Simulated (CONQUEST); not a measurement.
**Energy of SiC along an even scaling of the cell**

System: SiC (P6₃mc, 8 atoms in the cell).
Method: Kohn-Sham DFT of a periodic cell, PBEsol, PseudoDojo NC PBEsol, no spin polarisation (CONQUEST 1.3).

The 7 runs differ only in the geometry, by an even scaling of the cell at fixed fractional positions. The structure derives from an entry of the Crystallography Open Database.

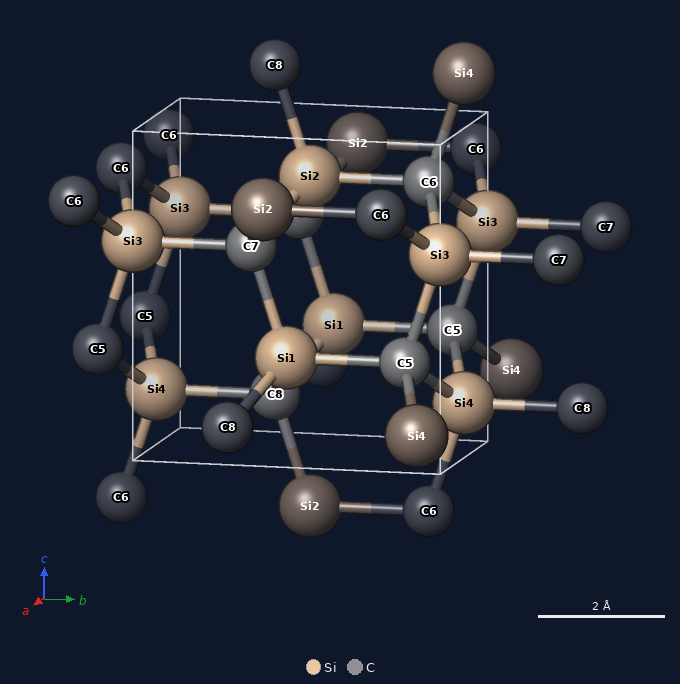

Figure 1. The structure of run 4 (ball-and-stick view of the cell of the calculation, seen slightly off an axis; neighbours outside the cell are drawn fainter; atoms are numbered from 1 in the order of the input).

## Input of run 4
```
IO.Title SiC
IO.Coordinates coords.dat
IO.FractionalAtomicCoords T
IO.Iprint 2
IO.Iprint_init 1
General.NumberOfSpecies 2
General.PseudopotentialType hamann
AtomMove.TypeOfRun static
AtomMove.FullStress T
Grid.PointsAlongX 32
Grid.PointsAlongY 48
Grid.PointsAlongZ 60
DM.SolutionMethod diagon
Diag.MPMesh T
Diag.GammaCentred T
Diag.MPMeshX 7
Diag.MPMeshY 5
Diag.MPMeshZ 4
Diag.kT 0.00183747
minE.SCTolerance 1e-6
SC.MaxIters 100
IO.AtomChargeOutput T
%block ChemicalSpeciesLabel
1 28.090 Si
2 12.010 C
%endblock
```

Command:
```bash
Conquest
```

Lattice vectors (Å) and fractional positions of run 4:
```
   3.076000    0.000000    0.000000
   0.000000    5.048000    0.000000
   0.000000    0.000000    5.327788
Si  0.000000  0.500000  0.333333
Si  0.500000  0.500000  0.833333
Si  0.000000  0.000000  0.666667
Si  0.500000  0.000000  0.166667
C   0.000000  0.885000  0.333333
C   0.500000  0.885000  0.833333
C   0.000000  0.385000  0.666667
C   0.500000  0.385000  0.166667
```

Run 2 has the same physical settings and fractional positions; its lattice vectors (Å) are:
```
   3.034427    0.000000    0.000000
   0.000000    4.979775    0.000000
   0.000000    0.000000    5.255782
```

## Results, with one run withheld

| run | volume per atom (Å³) | free energy per atom, from the lowest run given (meV) | pressure (GPa) | gap on the mesh (eV) |
| --- | --- | --- | --- | --- |
| 1 | 9.721 | 42.21 | 18.82 | 2.07 |
| 2 | 9.927 | ? | ? | ? |
| 3 | 10.134 | 8.01 | 7.85 | 2.14 |
| 4 | 10.341 | 1.03 | 3.14 | 2.18 |
| 5 | 10.548 | 0.00 | −1.34 | 2.21 |
| 6 | 10.755 | 4.03 | −4.93 | 2.25 |
| 7 | 10.961 | 12.81 | −8.63 | 2.28 |

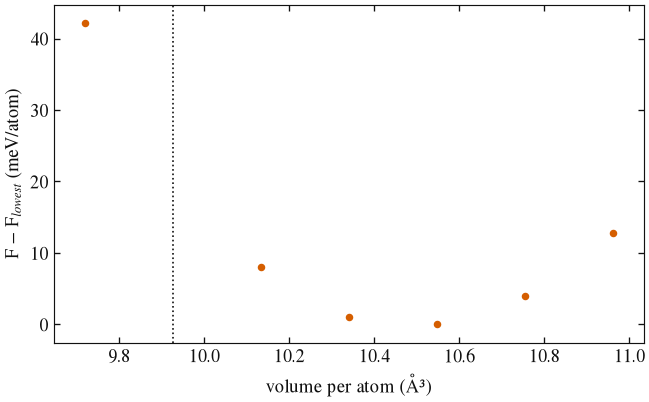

Figure 2. Free energy per atom of the runs given; the dotted line marks run 2.

Fit the runs given and predict run 2.

A cubic polynomial in V^(−2/3) (the Birch–Murnaghan form), fitted to the 6 runs given, misses them by at most 0.05 meV per atom. With x = V^(−2/3) − 0.20993 Å⁻², it reads F = 0.21289 + 852.36 x + 3.5971e+05 x² + 6.0337e+05 x³ (meV per atom). At run 2 it gives 21.50 meV per atom, and the run itself gives 21.58. The slope of the fit gives a pressure −dF/dV of 13.18 GPa there, and the run prints 13.25 GPa. The two needn't agree exactly: the fit is approximate, and the printed stress carries an error of its own. The fit has its minimum at 10.485 Å³ per atom, where V d²F/dV² gives 212 GPa. Cell shape and fractional positions are held, so this is the stiffness under even scaling; the relaxed bulk modulus wasn't computed. The gap on the mesh goes, without turning, from 2.07 eV in run 1 to 2.28 eV in run 7; run 2 has 2.11 eV. These are gaps of this functional on this mesh, which can miss the band edges; they aren't the measured gap.

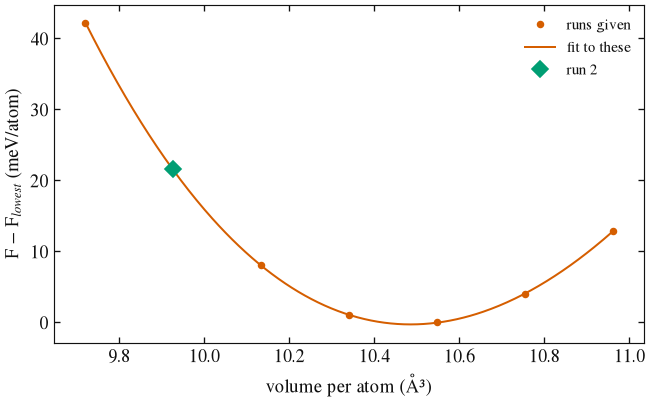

Figure 3. The fit and the withheld run.

## Some lines of the output (run 2)
```
[...]
      Using Fermi-Dirac smearing
          DFT Total Energy                 :       -40.628980746660943 Ha
          DFT Total Energy                 :       -40.951792307154882 Ha
          DFT Total Energy                 :       -40.960994450873280 Ha
          DFT Total Energy                 :       -40.961069832276507 Ha
          DFT Total Energy                 :       -40.961072599115980 Ha
          DFT Total Energy                 :       -40.961073030575406 Ha
          DFT Total Energy                 :       -40.961073038519331 Ha
      |* DFT total energy        =       -40.961073038519331 Ha
    force: Average pressure:     13.24671844 GPa
```

Notes: With a small basis of atomic orbitals these values can differ much from converged plane-wave results.

Timing: 7 timed runs behind this (PBEsol equation of state) took 96 s to 1.9 min of wall time each (median 1.7 min), on one thread of Intel Xeon Platinum 8375C (Ice Lake). The hosts were shared, so the times are rough.
